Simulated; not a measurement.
The structure in question:

```
CELL_PARAMETERS angstrom
2.49160 0.00000 0.00000
-1.24580 2.15778 0.00000
0.00000 0.00000 8.09332
ATOMIC_POSITIONS crystal
Co 0.00000 0.00000 0.00000
Co 0.33333 0.66667 0.25000
Co 0.00000 0.00000 0.50000
Co 0.66667 0.33333 0.75000
```

Before looking at a picture, describe the arrangement of atoms.

The element is cobalt. The lattice is primitive hexagonal and the space group P6_3/mmc (No. 194). It belongs to the family called double hexagonal close-packed (α-La type). The cell holds four atoms. The coordination shell of Co holds twelve Co at 2.48 to 2.49 Å. The bonds build a three-dimensional framework.

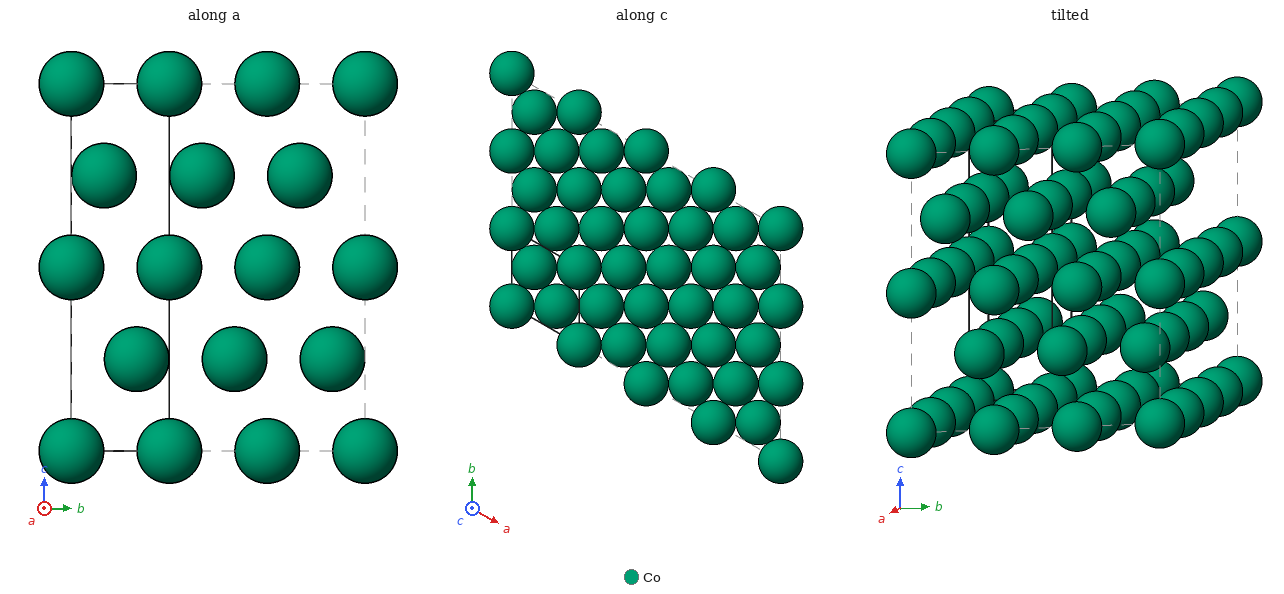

The figure gives a spheres-only picture of the atoms, viewed along the a axis, along the c axis and slightly off an axis. The conventional unit cell (solid box) is repeated to 4×3×1 cells. Colours: cobalt teal.

Its origin is a structure listed in the Materials Project. It is drawn as it came out of a relaxation with the program, DFT PBE, scalar-relativistic, plane waves, PAW.

Cost: a run of the PBE cell relaxation behind this (4 atoms in its input) took 5.8 min on one thread of Arm Neoverse V2. The command was `dft run input.yaml --threads 1 --pin off --max-ram 2560MiB --backend cpu --events-out ev --progress --plain --runs-dir out`. The host was shared, so the time is rough. The program was a development build.
